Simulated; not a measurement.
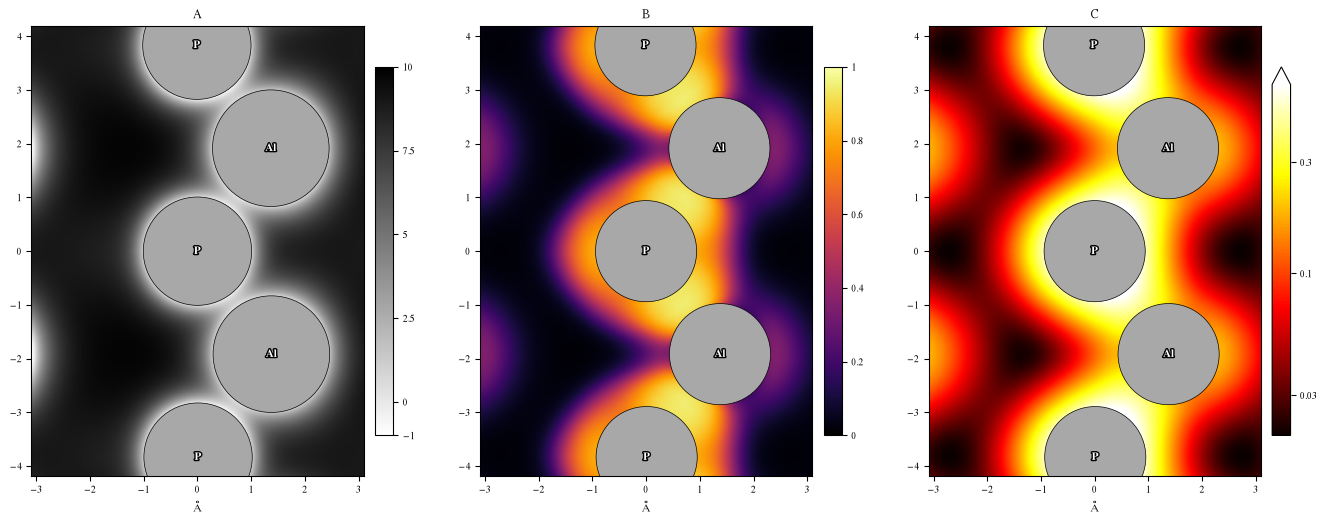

AlP: 3 fields on the (100) plane of the standardised cell, with unlabelled colour scales. Grey discs cover the atomic cores.

Space group P1; changed on purpose from its base cell (cell strained at random at fixed volume); computed pressure about 3 GPa in this cell; the program warned that a starting moment wasn't kept.

Computed with an electronic-structure code, Kohn-Sham DFT of a periodic cell, PBE, built-in PAW.

The panels show electron localisation function, electrostatic potential energy of an electron and valence pseudo-density in some order. Assign them.

Answer. Panel A: electrostatic potential energy of an electron (low next to the atoms, rising into the space between them). Panel B: electron localisation function. Panel C: valence pseudo-density. From the grid: Al–P (2.36 Å): ρ is about 0.52 e/Å³ halfway; the ELF peaks at about 0.95 between the atoms, as expected for a shared electron pair.

Time and hardware: the run behind this (2 atoms in its input) took 20 s of wall time on 2 threads of AMD EPYC 7R13 (Zen 3). The host was shared, and the program was a development build.
